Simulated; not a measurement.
# BaV2Co3H2O10: field-gradient calculation (part 1 of 2)

- system: BaV2Co3H2O10 (R-3m, 18 atoms in the cell)
- method: DFT, PBE, plane-wave PAW, default files, scalar-relativistic, spin-polarised

The structure derives from an entry of the Crystallography Open Database.

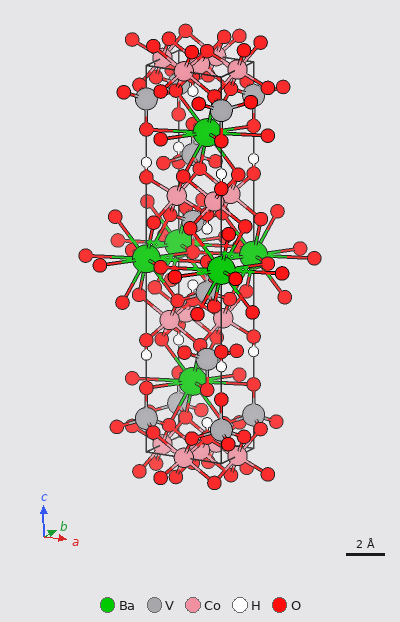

Fig. 1: The input geometry (ball-and-stick view of the cell 3 times as large as that of the calculation, set on its symmetry axes, seen slightly off an axis; bonded neighbours outside the cell are drawn too). An atom can appear more than once, as a periodic image.

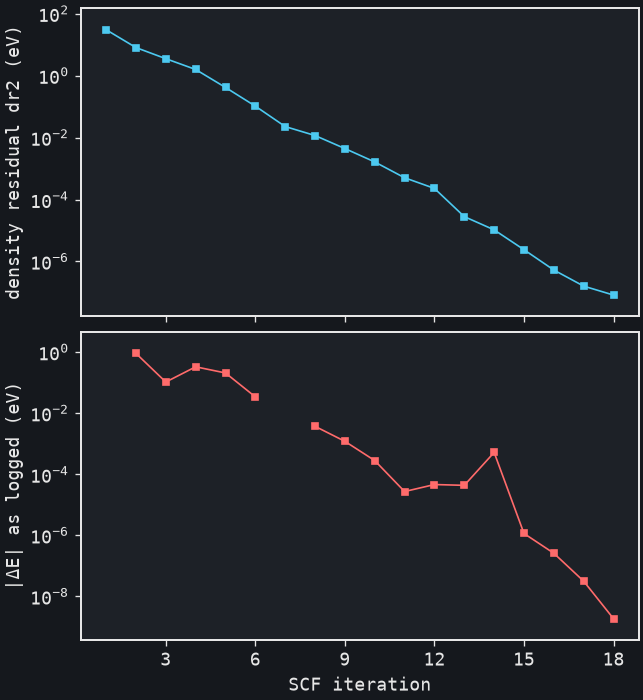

Fig. 2: Convergence of the self-consistent field: density residual dr2 and size of the energy change against the SCF iteration. The residual falls at every step.

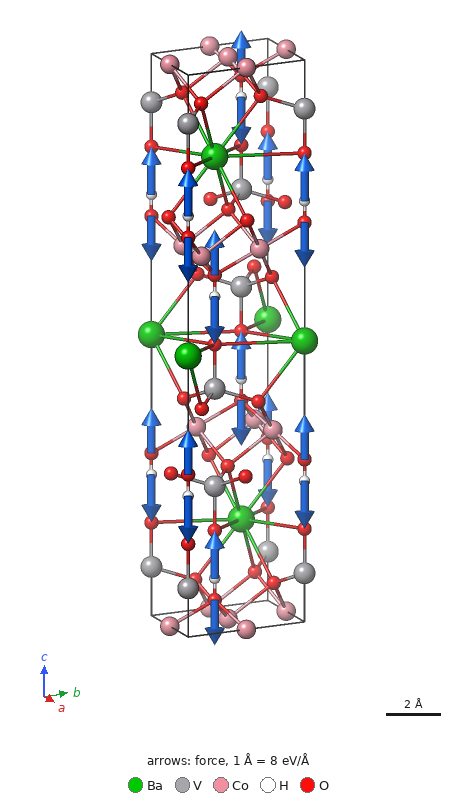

Fig. 3: Forces on the atoms as blue arrows (ball-and-stick view of the cell 3 times as large as that of the calculation, set on its symmetry axes, seen slightly off an axis); the smallest are left out. The largest act on H7, H8 (14.28 eV/Å); O17, O18 (13.59 eV/Å). Atoms are counted from 1 in the order of the input and aren't labelled in the picture. The geometry is not a stationary point of this energy.

These pictures come from the run below.

Input file
```yaml
crystal:
  lattice:
    - [2.9605, 1.7092454719, 7.0053333333]
    - [-2.9605, 1.7092454719, 7.0053333333]
    - [0.0, -3.4184909439, 7.0053333333]
  atoms:
    - { symbol: Ba, position: [0.5, 0.5, 0.5] }
    - { symbol: V, position: [0.0866123333, 0.0866123333, 0.0866123333] }
    - { symbol: V, position: [0.9133876667, 0.9133876667, 0.9133876667] }
    - { symbol: Co, position: [0.5, 0.5, 0.0], spin: 3.0 }
    - { symbol: Co, position: [0.0, 0.5, 0.5], spin: 3.0 }
    - { symbol: Co, position: [0.5, 0.0, 0.5], spin: 3.0 }
    - { symbol: H, position: [0.749389, 0.749389, 0.749389] }
    - { symbol: H, position: [0.250611, 0.250611, 0.250611] }
    - { symbol: O, position: [0.1656223333, 0.1656223333, 0.1656223333] }
    - { symbol: O, position: [0.8343776667, 0.8343776667, 0.8343776667] }
    - { symbol: O, position: [0.22356, 0.737027, 0.22356] }
    - { symbol: O, position: [0.22356, 0.22356, 0.737027] }
    - { symbol: O, position: [0.737027, 0.22356, 0.22356] }
    - { symbol: O, position: [0.77644, 0.262973, 0.77644] }
    - { symbol: O, position: [0.262973, 0.77644, 0.77644] }
    - { symbol: O, position: [0.77644, 0.77644, 0.262973] }
    - { symbol: O, position: [0.710809, 0.710809, 0.710809] }
    - { symbol: O, position: [0.289191, 0.289191, 0.289191] }
magnetization:
  spin_polarized: true
kpoints:
  mp_grid: { grid: [5, 5, 5] }
scf:
  occupations: { method: fermi_dirac, width: 0.02 }
hamiltonian:
  xc: pbe
  pseudopotentials: { kind: paw }
output:
  forces: true
  stress: true
  populations: true
  efg:
    quadrupole_moments_barn: { Ba: 0.236, V: -0.052, Co: 0.42, H: 0.00285783, O: -0.02558 }
    contact_densities: true
```

Launched with:
```bash
dft run input.yaml --threads 2 --pin off --max-ram 5120MiB --backend cpu --events-out ev --progress --plain --runs-dir out
```

What the program printed
```
Ba: output.efg is read without spin–orbit coupling, which moves field gradients at and beside such atoms by some per cent and up to a factor of two; PAW files take it under magnetization.noncollinear and magnetization.spin_orbit
Engine: dft, x86_64-unknown-linux-gnu
Pseudopotentials: kind: paw
Pseudopotential: Ba, paw, valence charge 10, recommended cutoff 420 eV (normal), Ba.paw
Pseudopotential: V, paw, valence charge 13, recommended cutoff 420 eV (normal), V.paw
Pseudopotential: Co, paw, valence charge 17, recommended cutoff 420 eV (normal), Co.paw
Pseudopotential: H, paw, valence charge 1, recommended cutoff 420 eV (normal), H.paw
Pseudopotential: O, paw, valence charge 6, recommended cutoff 420 eV (normal), O.paw
Functional definition: PBE
  parameter kappa = 0.804
  parameter beta = 0.06672455060314922
  exchange = pbe_x(kappa = kappa, mu = beta*pi^2/3)
  correlation = pbe_c(beta = beta)
Crystal: 18 atoms, lattice volume = 212.691 Å³
Basis set: ecut = 420 eV, 4127 PW (Γ), exchange–correlation on 108×108×108 points (8 copies of the dense FFT grid, shifted against one another)
Bands: 97, of which v1, the nominal top of the filled ones, is band 75 counted from 1 (74 counted from 0)
Symmetry: 12 space group operations
Space group: R-3m (ITA 166), of the structure as read, at distance tolerance 6.0e-5 Å
Magnetic group: BNS 166.97 (UNI 1327), of the structure as read, at distance tolerance 6.0e-5 Å
k-points: 19 of 125
Non-local potential: Ba, projectors of the file, l = 0: 3, l = 1: 2, l = 2: 2, l = 3: 2
Non-local potential: V, projectors of the file, l = 0: 3, l = 1: 2, l = 2: 3, l = 3: 1
Non-local potential: Co, projectors of the file, l = 0: 3, l = 1: 2, l = 2: 3, l = 3: 1
Non-local potential: H, projectors of the file, l = 0: 2, l = 1: 1
Non-local potential: O, projectors of the file, l = 0: 2, l = 1: 2, l = 2: 1
PAW form: soft (Blöchl's): semilocal exchange-correlation on the pseudo side does not see the compensation charge
PAW one-centre angular grid: Ba, 194 points (default); XC on 64 Gauss nodes
PAW one-centre angular grid: V, 590 points (default); XC on 64 Gauss nodes
PAW one-centre angular grid: Co, 590 points (default); XC on 64 Gauss nodes
PAW one-centre angular grid: H, 110 points (default); XC on 64 Gauss nodes
PAW one-centre angular grid: O, 110 points (default); XC on 64 Gauss nodes
Initial density: superposition of atomic densities (chi_scale 0.1, normalization cell, long waves kept (reshape's long-wave potential 0.02 eV rms))
Starting moments: Σ|m| = 9 μB on 3 of 18 sites
Initial wavefunctions: pseudopotential atomic-orbital guess
Functional: x = pbe(κ = 0.804, μ = 0.2195149727645171), c = pbe(β = 0.06672455060314922)
SCF iter   1: F=—  HF=-32864.856964 eV  |F-HF|=—  |Δ(HF+E_count)|=         —  Δρ=7.81e-2 (↑5.91e-2 ↓7.81e-2)  dr2=3.06e1  dr2_m=7.99e-1  M=8.751 μB ∫|m|=8.755 μB  β_m=0.30  ethr=3.10e-3  ⟨swp⟩=6.1  Hψ=16026  notcnv=0  defer=88
Mixer restart at iter 1: flushing history
preconditioner: auto → Kerker (q_TF=auto, 2.571 Å⁻¹)  [metal: Δε(μ)=0.012 eV  Ē_g=10.384 eV  σ=0.020 eV  W_gap=0.15  n_scr=64 (ndim 8)  ℏωp=26.3 eV  f_vac=0.000  D(μ)=24.37/eV (n_scr^D=328)]
spin=Collinear: Kerker preconditioning applied to the charge; magnetization (m = ρ↑ − ρ↓) channel mixes plain (no charge-response kernel on spin).
SCF iter   2: F=—  HF=-32863.943942 eV  |F-HF|=—  |Δ(HF+E_count)|=   9.13e-1  Δρ=3.70e-2 (↑3.02e-2 ↓3.70e-2)  dr2=8.11e0  dr2_m=3.69e-1  M=9.000 μB ∫|m|=9.022 μB  β_m=0.39  ethr=3.10e-3  ⟨swp⟩=2.6  Hψ=7448  notcnv=0  defer=608
SCF iter   3: F=—  HF=-32863.838734 eV  |F-HF|=—  |Δ(HF+E_count)|=   1.05e-1  Δρ=2.24e-2 (↑1.70e-2 ↓2.24e-2)  dr2=3.55e0  dr2_m=1.28e-1  M=9.000 μB ∫|m|=9.050 μB  β_m=0.49  ethr=3.10e-3  ⟨swp⟩=2.8  Hψ=6334  notcnv=0  defer=544
SCF iter   4: F=—  HF=-32863.507532 eV  |F-HF|=—  |Δ(HF+E_count)|=   3.31e-1  Δρ=1.23e-2 (↑1.04e-2 ↓1.23e-2)  dr2=1.59e0  dr2_m=2.37e-2  M=9.000 μB ∫|m|=9.083 μB  β_m=0.51  ethr=2.38e-3  ⟨swp⟩=2.3  Hψ=4795  notcnv=0  defer=544
SCF iter   5: F=—  HF=-32863.299684 eV  |F-HF|=—  |Δ(HF+E_count)|=   2.08e-1  Δρ=7.52e-3 (↑6.35e-3 ↓7.52e-3)  dr2=4.18e-1  dr2_m=7.53e-3  M=9.000 μB ∫|m|=9.123 μB  β_m=0.75  ethr=1.07e-3  ⟨swp⟩=2.6  Hψ=5569  notcnv=0  defer=544
SCF iter   6: F=—  HF=-32863.333946 eV  |F-HF|=—  |Δ(HF+E_count)|=   3.43e-2  Δρ=3.35e-3 (↑2.89e-3 ↓3.35e-3)  dr2=1.04e-1  dr2_m=2.69e-3  M=9.000 μB ∫|m|=9.125 μB  β_m=0.75  ethr=2.80e-4  ⟨swp⟩=2.7  Hψ=6934  notcnv=0  defer=532
SCF iter   7: F=—  HF=-32863.328388 eV  |F-HF|=—  |Δ(HF+E_count)|=         —  Δρ=1.65e-3 (↑1.57e-3 ↓1.65e-3)  dr2=2.28e-2  dr2_m=6.35e-4  M=9.000 μB ∫|m|=9.125 μB  β_m=0.75  ethr=6.97e-5  ⟨swp⟩=2.0  Hψ=6498  notcnv=0  defer=532
Mixer restart at iter 7: flushing history
SCF iter   8: F=—  HF=-32863.332111 eV  |F-HF|=—  |Δ(HF+E_count)|=   3.72e-3  Δρ=9.99e-4 (↑6.87e-4 ↓9.99e-4)  dr2=1.17e-2  dr2_m=2.29e-4  M=9.000 μB ∫|m|=9.124 μB  β_m=0.87  ethr=1.53e-5  ⟨swp⟩=2.0  Hψ=5881  notcnv=0  defer=532
SCF iter   9: F=—  HF=-32863.333311 eV  |F-HF|=—  |Δ(HF+E_count)|=   1.20e-3  Δρ=6.82e-4 (↑6.31e-4 ↓6.82e-4)  dr2=4.44e-3  dr2_m=4.34e-5  M=9.000 μB ∫|m|=9.122 μB  β_m=0.81  ethr=7.86e-6  ⟨swp⟩=2.0  Hψ=5766  notcnv=0  defer=532
SCF iter  10: F=—  HF=-32863.333031 eV  |F-HF|=—  |Δ(HF+E_count)|=   2.81e-4  Δρ=5.31e-4 (↑5.17e-4 ↓5.31e-4)  dr2=1.64e-3  dr2_m=6.99e-6  M=9.000 μB ∫|m|=9.123 μB  β_m=0.90  ethr=2.98e-6  ⟨swp⟩=2.0  Hψ=6812  notcnv=0  defer=532
SCF iter  11: F=—  HF=-32863.333003 eV  |F-HF|=—  |Δ(HF+E_count)|=   2.72e-5  Δρ=2.70e-4 (↑2.70e-4 ↓2.32e-4)  dr2=5.06e-4  dr2_m=4.00e-6  M=9.000 μB ∫|m|=9.122 μB  β_m=0.83  ethr=1.10e-6  ⟨swp⟩=2.7  Hψ=7514  notcnv=0  defer=532
SCF iter  12: F=—  HF=-32863.332957 eV  |F-HF|=—  |Δ(HF+E_count)|=   4.61e-5  Δρ=1.58e-4 (↑1.56e-4 ↓1.58e-4)  dr2=2.29e-4  dr2_m=1.05e-6  M=9.000 μB ∫|m|=9.123 μB  β_m=0.71  ethr=3.40e-7  ⟨swp⟩=2.7  Hψ=7650  notcnv=0  defer=532
SCF iter  13: F=—  HF=-32863.332914 eV  |F-HF|=—  |Δ(HF+E_count)|=   4.34e-5  Δρ=5.01e-5 (↑4.11e-5 ↓5.01e-5)  dr2=2.81e-5  dr2_m=7.60e-7  M=9.000 μB ∫|m|=9.122 μB  β_m=0.70  ethr=1.53e-7  ⟨swp⟩=2.3  Hψ=5563  notcnv=0  defer=532
SCF iter  14: F=—  HF=-32863.332395 eV  |F-HF|=—  |Δ(HF+E_count)|=   5.19e-4  Δρ=3.04e-5 (↑1.82e-5 ↓3.04e-5)  dr2=1.05e-5  dr2_m=3.75e-7  M=9.000 μB ∫|m|=9.122 μB  β_m=0.85  ethr=1.89e-8  ⟨swp⟩=2.0  Hψ=6035  notcnv=0  defer=532
SCF iter  15: F=—  HF=-32863.332393 eV  |F-HF|=—  |Δ(HF+E_count)|=   1.15e-6  Δρ=1.73e-5 (↑1.25e-5 ↓1.73e-5)  dr2=2.40e-6  dr2_m=5.52e-8  M=9.000 μB ∫|m|=9.123 μB  β_m=0.85  ethr=7.08e-9  ⟨swp⟩=2.0  Hψ=5763  notcnv=0  defer=532
SCF iter  16: F=—  HF=-32863.332393 eV  |F-HF|=—  |Δ(HF+E_count)|=   2.59e-7  Δρ=9.29e-6 (↑5.57e-6 ↓9.29e-6)  dr2=5.29e-7  dr2_m=1.49e-8  M=9.000 μB ∫|m|=9.123 μB  β_m=0.93  ethr=1.61e-9  ⟨swp⟩=2.0  Hψ=5227  notcnv=0  defer=532
SCF iter  17: F=—  HF=-32863.332393 eV  |F-HF|=—  |Δ(HF+E_count)|=   3.15e-8  Δρ=3.61e-6 (↑2.77e-6 ↓3.61e-6)  dr2=1.60e-7  dr2_m=1.79e-9  M=9.000 μB ∫|m|=9.123 μB  β_m=0.96  ethr=3.55e-10  ⟨swp⟩=2.2  Hψ=6005  notcnv=0  defer=532
SCF iter  18: F=-32863.332393 eV  HF=-32863.332393 eV  |F-HF|=6.11e-8  |Δ(HF+E_count)|=   1.86e-9  Δρ=2.87e-6 (↑2.87e-6 ↓2.87e-6)  dr2=8.22e-8  dr2_m=3.42e-10  M=9.000 μB ∫|m|=9.123 μB  ethr=6.71e-11  ⟨swp⟩=14.9  Hψ=25875  notcnv=0
SCF 1 converged in 18 iterations: F = -32863.332393 eV  dr2 = 8.22e-8
  greatest PAW one-centre occupation: 1.004 electrons in one spin orbital (limit 2), on the Co atom at site 5 (counted from 0), in its partial waves of l = 1
SCF converged after 18 iterations
Magnetization: 9.0000 μB (79.0000 up, 70.0000 down)
Absolute magnetization: 9.1221 μB (∫|ρ↑−ρ↓|, with the PAW one-centre terms)
Spin contamination: 0.0340 ħ² per cell (⟨S²⟩ above its minimum at these occupations)
Per-site moments (μB) at R_I (Å): [(0.000398357747173769, 1.165037625452835), (0.0719781953332196, 0.6849455909967408), (0.07197819533321999, 0.6849455909967421), (2.4264047391862196, 0.802218500791526), (2.426404739186222, 0.802218500791526), (2.426404739186222, 0.802218500791526), (0.0010645595372195398, 0.33445387799840737), (0.001064559537219575, 0.33445387799840887), (-0.00510871575687153, 0.6849455909967408), (-0.0051087157568716, 0.6849455909967421), (0.08021597523921543, 0.7200944319987121), (0.0802159752392153, 0.7200944319987119), (0.08021597523921549, 0.7200944319987121), (0.0802159752392152, 0.7200944319987119), (0.08021597523921527, 0.7200944319987119), (0.08021597523921543, 0.7200944319987119), (0.053167543426254966, 0.33445387799840737), (0.05316754342625551, 0.33445387799840887)]
Free energy (F): -32863.332393 eV
Harris-Foulkes:  -32863.332393 eV  (|F-HF|=6.11e-8)
Internal energy: -32863.332327 eV  (E = F + TS)
E sigma→0 (E₀):  -32863.332360 eV
Entropy (-TS):   -0.000066 eV (-0.004 meV/atom)
Fermi energy:    8.634930 eV
--- Per-component energies (eV) ---
  E_band       = -1897.189302
  E_kinetic    = 3957.972603
  E_local      = -22231.646334  (includes V_loc(G=0)·N_el)
  E_nonlocal   = 1838.658780
  E_hartree    = 9414.041840
  E_xc         = -1650.488320
  E_vxc        = -2030.928675  (∫ρ·V_xc dr)
  E_paw        = -13585.150780  (= ΣΔE_a)
  E_vpaw       = -2259.358529  (= ΣTr[D̂ρ^β])
  E_aug_tail   = 0.021772  (compensation charges beyond the density's cutoff)
  E_ewald      = -10606.741887
  E_smearing   = -0.000066  (= −TS)
  E_closure    = -0.000000  (closes the sum)
  Σ components = -32863.332393   (vs F -32863.332393, Δ=0.00e0)
```

Time and hardware: the run behind this (18 atoms in its input) needed 2.3 min of wall time on 2 threads of Intel Xeon at 2.5 GHz (Skylake/Cascade Lake), with a peak memory of 1.2 GiB. The host was shared, so the time is rough. The program was a development build.
